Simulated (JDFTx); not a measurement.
**Energy of SnS along an even scaling of the cell**

System: SnS (F-43m, 2 atoms in the cell).
Method: Kohn-Sham DFT of a periodic cell, PBEsol, PseudoDojo-SR-PBEsol-0.4.1-standard, no spin polarisation (JDFTx 1.7.0 (patched build)).

The 7 runs differ only in the geometry, by an even scaling of the cell at fixed fractional positions. The structure derives from a Materials Project entry.

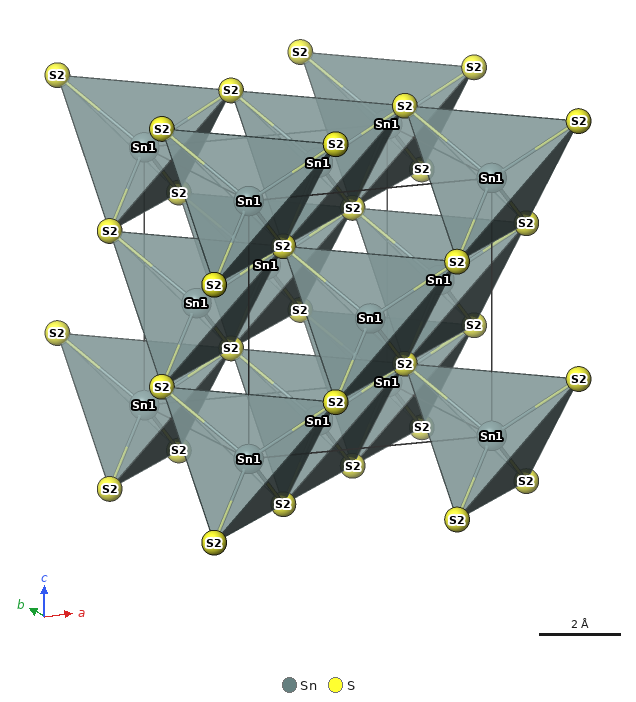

Figure 1. The structure of run 4 (polyhedral view of the cell 4 times as large as that of the calculation, set on its symmetry axes, seen slightly off an axis; polyhedra are completed across the faces of the cell; atoms are numbered from 1 in the order of the input). An atom can appear more than once, as a periodic image.

**Input of run 4**
```
lattice \
    0.0000000000     6.1702241380     6.1702241380 \
    6.1702241380     0.0000000000     6.1702241380 \
    6.1702241380     6.1702241380     0.0000000000
coords-type Lattice
ion Sn     0.0000000000     0.0000000000     0.0000000000 1
ion S      0.2500000000     0.2500000000     0.2500000000 1

ion-species pseudo/Sn.upf
ion-species pseudo/S.upf
elec-cutoff 36 288
elec-ex-corr gga-PBEsol
kpoint-folding 7 7 7
elec-smearing Fermi 0.0018374661
elec-n-bands 16
electronic-SCF nIterations 100 energyDiffThreshold 1e-09
electronic-minimize nIterations 30 energyDiffThreshold 1e-7
forces-output-coords Cartesian

dump-name run.$VAR
dump End Ecomponents EigStats BandEigs Kpoints Forces Stress
```

Command:
```bash
jdftx -c 1 -i SnS.in -o SnS.out
```

Run 5 differs from it as follows:
```diff
-    0.0000000000     6.1702241380     6.1702241380 \
-    6.1702241380     0.0000000000     6.1702241380 \
-    6.1702241380     6.1702241380     0.0000000000
+    0.0000000000     6.2110877403     6.2110877403 \
+    6.2110877403     0.0000000000     6.2110877403 \
+    6.2110877403     6.2110877403     0.0000000000
```

**Results, with one run withheld**

| run | volume per atom (Å³) | free energy per atom, from the lowest run given (meV) | pressure (GPa) | gap on the mesh (eV) |
| --- | --- | --- | --- | --- |
| 1 | 32.722 | 0.06 | 0.39 | 0.12 |
| 2 | 33.418 | 0.00 | −0.37 | 0.19 |
| 3 | 34.114 | 3.16 | −1.09 | 0.26 |
| 4 | 34.810 | 9.28 | −1.74 | 0.32 |
| 5 | 35.506 | ? | ? | ? |
| 6 | 36.203 | 29.46 | −2.88 | 0.43 |
| 7 | 36.899 | 43.03 | −3.37 | 0.48 |

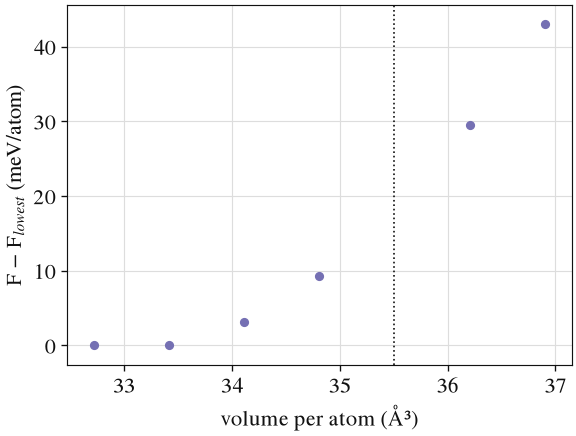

Figure 2. Free energy per atom of the runs given; the dotted line marks run 5.

Fit the runs given and predict run 5.

A cubic polynomial in V^(−2/3) (the Birch–Murnaghan form), fitted to the 6 runs given, misses them by at most 0.01 meV per atom. With x = V^(−2/3) − 0.09410 Å⁻², it reads F = 7.5614 − 5446.8 x + 9.4249e+05 x² − 3.5204e+06 x³ (meV per atom). At run 5 it gives 18.12 meV per atom, and the run itself gives 18.13. The slope of the fit gives a pressure −dF/dV of −2.33 GPa there, and the run prints −2.34 GPa. The fit has its minimum at 33.082 Å³ per atom, where V d²F/dV² gives 36.9 GPa: the bulk modulus at this level, since symmetry fixes the shape and the positions. The gap on the mesh goes, without turning, from 0.12 eV in run 1 to 0.48 eV in run 7; run 5 has 0.38 eV. These are gaps of this functional on this mesh, which can miss the band edges; they aren't the measured gap.

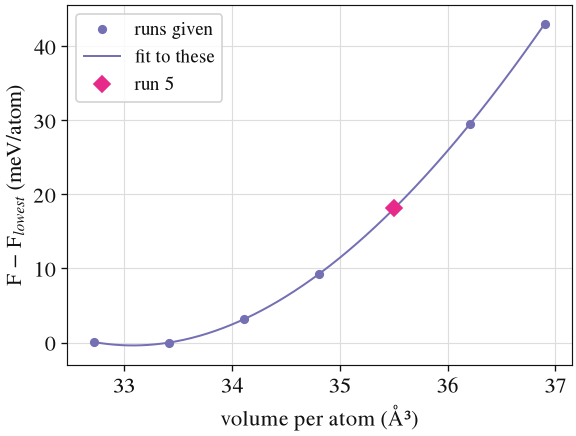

Figure 3. The fit and the withheld run.

**Some lines of the output (run 5)**
```
[...]
unit cell volume = 479.218
     Etot =      -77.9765554765715336
        F =      -77.9765858339345073
	HOMO-LUMO gap: +0.013810
	Optical gap  : +0.028553 at state 14 ( [ +0.000000 +0.428571 +0.428571 ] spin 0 )
```

Cost: 7 timed runs behind this (PBEsol equation of state; inputs of 2 atoms) took 44 to 61 s of wall time each (median 46 s), on one thread of Intel Xeon 6975P-C (Granite Rapids). The hosts were shared with other jobs, which can slow a run.
